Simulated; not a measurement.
## Geometry relaxation of W (part 2 of 2)

W (slab, 4 atoms in the cell); DFT r2SCAN, scalar-relativistic, plane waves, PAW, no spin polarisation; cutoff 500 eV, 10×10×1 k-mesh, Gaussian smearing of 0.1 eV. The structure derives from an entry of the Crystallography Open Database. The input holds or restrains some coordinates. It belongs to a series of runs on one base structure; here: clean slab, lower half held.

Geometry of the input (Å; fractional positions):
```
2.8406  0.0000  0.0000
0.0000  2.8406  0.0000
0.0000  0.0000  23.0257
W  0.5000  0.5000  0.3692
W  0.0000  0.0000  0.4564
W  0.5000  0.5000  0.5436
W  0.0000  0.0000  0.6308
```

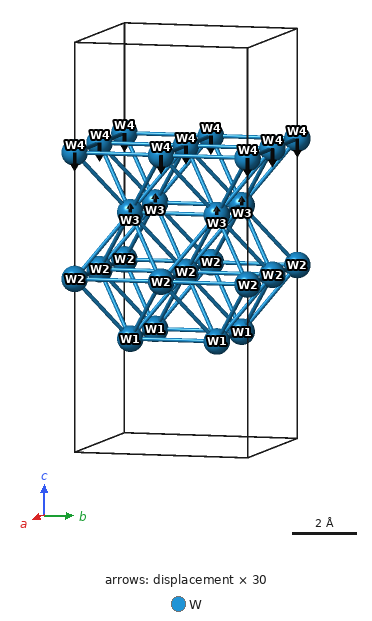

Figure 1. The starting structure with the displacements as black arrows, magnified 30 times (ball-and-stick view of the 2 × 2 repeat of the cell, with the vacuum cut short, seen slightly off an axis). The energy falls by 0.7 meV per atom in 2 geometry steps. The largest force component left free by the constraints goes from 0.27 to 0.03 eV/Å. The line search rejected the trial step at point 1 (counted from 0) and went back. The atom that moves furthest is W4 (0.020 Å). The cell doesn't change. Among the contacts that change: W3–W4 2.841 → 2.819 Å, W2–W3 2.841 → 2.848 Å. (Atoms are counted from 1 in the order of the input.)

```
WARN: The output density's exchange-correlation potential varies sharply where the density is thin. Do not read a vacuum level from v_tot or v_xc, or from such a field of the output density. On a cell that repeats whose density bears no net charge and no dipole along the vacuum's axis use v_es (v_loc + v_h of the components); under efield.dipole_correction with no amplitude use v_es + v_field, which holds any external_charges[].barrier, or the levels of the report's work_function block, which leave it out; under a non-zero efield.amplitude the vacuum is tilted and has no level; on a cell that repeats and bears such a dipole with no correction it is tilted too, and efield.dipole_correction with no amplitude gives each side of its ramp a level where efield: is served; in a cell that repeats whose density bears a net charge (total_charge, or a fill off its count) it is curved and has none; of a slab under crystal.periodic whose density bears no net charge use v_es, which has a level on each side, short of where the two are joined; of another it falls or rises all the way out and has none; of a slab beside external_charges read slab_vacuum_level instead, which it has where they leave it neutral. The grid or the basis barely resolves most such structure, and the values can differ between equally converged runs; as a rule a tighter scf.convergence.dr2_threshold does not remove it. Where the density itself ripples (under the LDA too) a higher basis.ecutwfc lessens it. The files hold the spikes' plane waves up to the density's cutoff. Files: v_tot_of_output_density and the like, and their columns of v_z.tsv (output.write_potential); v_xc_of_output_density and the like, and their columns of v_comp_z.tsv (output.write_potential_components). Measured: with its Gaussian average of σ = 0.25 Å subtracted twice, the exchange-correlation potential is over 0.1 eV at 725 of the grid points where the equally averaged density (valence and model cores) is under 1e-3 e/Å³, and 0.316 eV at the most among them, at an averaged density of 6.5e-9 e/Å³. The input density's (outcome.potential() and, of a run that writes arrays, v_tot and v_xc) is over 0.1 eV, so measured, at 23 points of its own thin density, 0.282 eV at the most. See output.write_potential in the manual, Limitations
SCF converged after 2 iterations
Free energy (F): -41583.391228 eV
Harris-Foulkes:  -41583.391228 eV  (|F-HF|=3.70e-9)
Internal energy: -41583.365276 eV  (E = F + TS)
E sigma→0 (E₀):  -41583.378252 eV
Entropy (-TS):   -0.025953 eV (-6.488 meV/atom)
Fermi energy:    4.577643 eV
Dipole field:    D = 0.001770 V/Å  (p = 0.001817 e·Å, saw-weighted, corrected)
Work function:   Φ+ = 4.7054 eV   Φ− = 4.7461 eV
Levels:          The Fermi level and band energies are counted from a zero that moves with the ramp; work functions are not
--- Per-component energies (eV) ---
  E_band       = -1352.734690
  E_kinetic    = 1790.513642
  E_local      = -60854.922677  (includes V_loc(G=0)·N_el)
  E_nonlocal   = 9.594713
  E_hartree    = 29605.180773
  E_xc         = -988.081382
  E_vxc        = -1029.076574  (∫ρ·V_xc dr)
  E_paw        = -34372.915852  (= ΣΔE_a)
  E_vpaw       = -533.063519  (= ΣTr[D̂ρ^β])
  E_aug_tail   = -0.000194  (compensation charges beyond the density's cutoff)
  E_vtau       = 53.860244  (kinetic-family band-sum trace: ∫τ·v_τ [+ j·A + Jᵃ·Aᵃ] dr)
  E_efield     = 0.000002  (sawtooth field / dipole correction)
  E_vefield    = 0.000264  (∫n·V_field dr)
  E_ewald      = 23229.617495
  E_core_change = -2.351795  (= ΣΔE_core)
  E_smearing   = -0.025953  (= −TS)
  E_closure    = -0.000000  (closes the sum)
  Σ components = -41583.391228   (vs F -41583.391228, Δ=0.00e0)
--- Forces (eV/Å), atoms counted from 1 ---
  atom   1  W     -0.00000000     0.00000000     0.15338224
  atom   2  W     -0.00000000     0.00000000    -0.14410891
  atom   3  W     -0.00000000     0.00000000    -0.02995487
  atom   4  W      0.00000000     0.00000000     0.02068434
  max |Σ_I F_I| component: 2.80e-6 eV/Å
--- Band table (eV; the first three rows and the last of 21) ---
  k-point 0: bands = ["-71.1650", "-71.1132", "-70.9169", "-70.8271", "-35.1444", "-34.9958", "-34.5533", "-34.4248", "-34.4248", "-34.3675", "-34.3675", "-34.1805", "-34.1805", "-34.1099", "-34.0028", "-34.0028", "-4.3215", "-2.6161", "-1.0135", "-0.9991", "-0.0312", "0.8304", "2.1603", "3.3869", "3.5981", "4.1622", "4.3404", "4.3404", "5.4485", "5.5235", "5.5235", "6.2759", "6.8966", "7.4448"]
  k-point 1: bands = ["-71.1604", "-71.1084", "-70.9120", "-70.8254", "-35.1220", "-34.9978", "-34.6182", "-34.4836", "-34.4124", "-34.3816", "-34.3582", "-34.2772", "-34.1770", "-34.0795", "-34.0609", "-34.0056", "-4.0297", "-2.3638", "-0.7675", "-0.7482", "0.1871", "1.0129", "2.2727", "3.3496", "3.6085", "3.8672", "4.4183", "4.4796", "5.0462", "5.4229", "5.5825", "5.8356", "6.8225", "6.9487"]
  k-point 2: bands = ["-71.1485", "-71.0960", "-70.8988", "-70.8213", "-35.0653", "-35.0157", "-34.7807", "-34.6462", "-34.4504", "-34.4261", "-34.3793", "-34.3325", "-34.1779", "-34.1677", "-34.0802", "-34.0150", "-3.2337", "-1.7588", "-0.3192", "-0.1966", "0.8589", "1.6750", "2.5789", "3.0582", "3.3864", "3.9261", "4.1387", "4.5958", "4.7312", "5.1063", "5.2360", "5.8039", "6.1666", "6.8289"]
  k-point 20: bands = ["-71.0763", "-71.0224", "-70.8174", "-70.7748", "-35.1204", "-35.1204", "-35.0075", "-35.0075", "-34.7494", "-34.7432", "-34.7432", "-34.7047", "-34.4918", "-34.4918", "-34.4055", "-34.3672", "-0.7092", "-0.7012", "0.1982", "0.1982", "0.5718", "0.5765", "1.6658", "1.6658", "4.0225", "4.0225", "6.4328", "6.4646", "7.2003", "7.2003", "8.6468", "8.6840", "8.9203", "8.9203"]
--- Relaxed structure (3 steps of the walk, 2 accepted, 0 SCFs on fresh bases) ---
  F+E_penalty+E_count = -41583.39122844 eV   max|allowed force component| = 2.996e-2 eV/Å
  atoms:
    - { symbol: W, position: [0.5, 0.5, 0.3691522648] }
    - { symbol: W, position: [0.0, 0.0, 0.45638408829999993] }
    - { symbol: W, position: [0.5, 0.5, 0.5440469035189947] }
    - { symbol: W, position: [6.780116379649061e-35, 0.0, 0.6299593183581922] }
```

Trajectory as extended XYZ (Å, eV, eV/Å), 3 frames, from step=1 to step=3:
```
4
Lattice="2.8406 0.0000 0.0000 0.0000 2.8406 0.0000 0.0000 0.0000 23.0257" Properties=species:S:1:pos:R:3:forces:R:3 step=1 energy=-41583.38838
W     1.4203    1.4203    8.5000    0.0000   0.0000   0.1777
W     0.0000    0.0000   10.5086    0.0000   0.0000  -0.2712
W     1.4203    1.4203   12.5172    0.0000   0.0000   0.2712
W     0.0000    0.0000   14.5257    0.0000   0.0000  -0.1777
4
Lattice="2.8406 0.0000 0.0000 0.0000 2.8406 0.0000 0.0000 0.0000 23.0257" Properties=species:S:1:pos:R:3:forces:R:3 step=2 energy=-41583.37752 accepted=F
W     1.4203    1.4203    8.5000    0.0000   0.0000   0.0878
W     0.0000    0.0000   10.5086    0.0000   0.0000   0.1811
W     1.4203    1.4203   12.5592    0.0000   0.0000  -0.6272
W     0.0000    0.0000   14.4891    0.0000   0.0000   0.3587
4
Lattice="2.8406 0.0000 0.0000 0.0000 2.8406 0.0000 0.0000 0.0000 23.0257" Properties=species:S:1:pos:R:3:forces:R:3 step=3 energy=-41583.39123
W     1.4203    1.4203    8.5000    0.0000   0.0000   0.1534
W     0.0000    0.0000   10.5086    0.0000   0.0000  -0.1442
W     1.4203    1.4203   12.5271    0.0000   0.0000  -0.0300
W     0.0000    0.0000   14.5053    0.0000   0.0000   0.0207
```

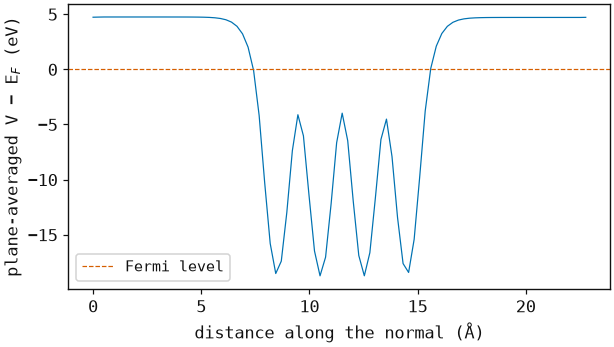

Figure 2. Plane average of the electrostatic potential energy of an electron across the cell, from the Fermi level. The vacuum level lies 4.71 eV above the Fermi level on the upper side and 4.75 eV on the lower.

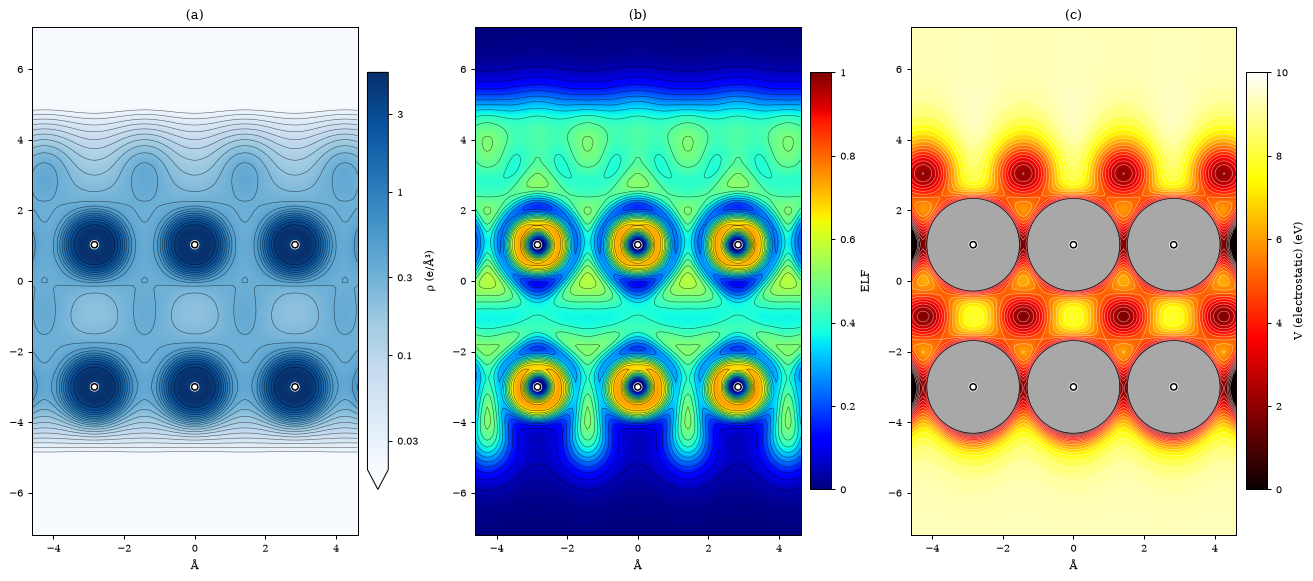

Figure 3. (a) valence pseudo-density; (b) electron localisation function; (c) electrostatic potential energy of an electron on the (010) plane of the calculation cell, a cut from vacuum to vacuum. Circles mark the nuclei in the plane (W). Grey discs, where drawn, cover atomic cores. The density dies away to nearly zero in the vacuum. The strong features right at W lie inside the PAW spheres (semicore, d or f shells) and say nothing about bonding. The fields are those of the smooth PAW valence density.

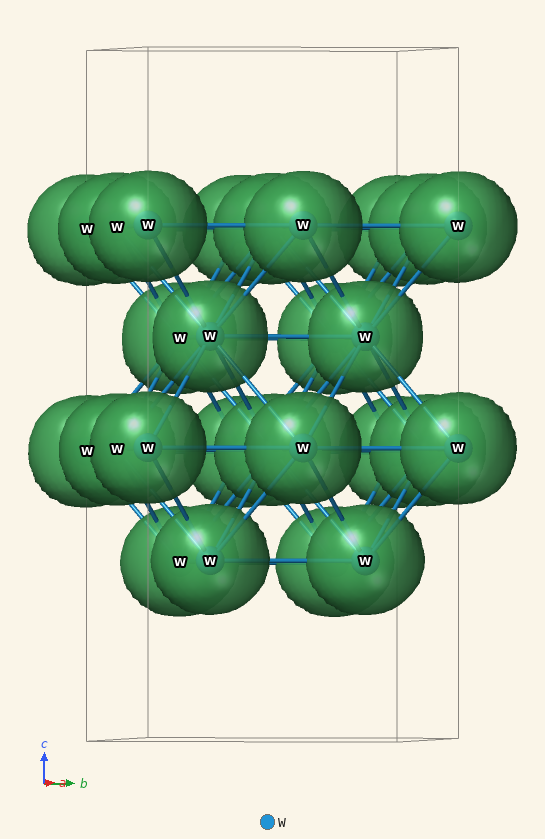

Figure 4. Isosurface of the valence pseudo-density at 0.6 e/Å³ (green), seen at an oblique angle. Sticks mark near contacts. At this value the density breaks into separate islands; it holds about 70 % of the electrons treated as valence (semicore included). It is pinched off along the W–W (2.82 Å) contacts. On the grid the lowest density along these lines, outside the cores, is 0.37 e/Å³ (W–W, 2.82 Å).

Summary:

```csv
quantity,value
outcome,converged under the restraints of the input
electrons treated,56
free energy,−41583.3912 eV
"work function, top face",4.71 eV
"work function, bottom face",4.75 eV
Fermi energy,4.578 eV
gap on the k-point mesh,none (metallic)
final volume,185.79 Å³
work function (upper face),4.71 eV
"largest force (length of the vector) at the end, held atoms and coordinates included",0.153 eV/Å
wall time,58 s (CPU time 1.9 min)
peak memory,0.86 GiB
```

Notes:

Warnings of the run: the exchange-correlation potential is rough where the density is thin. Spin–orbit coupling is left out, which matters for W.

Hardware: 2 threads of Arm Neoverse V1. The host was shared with other jobs. The program was a development build.
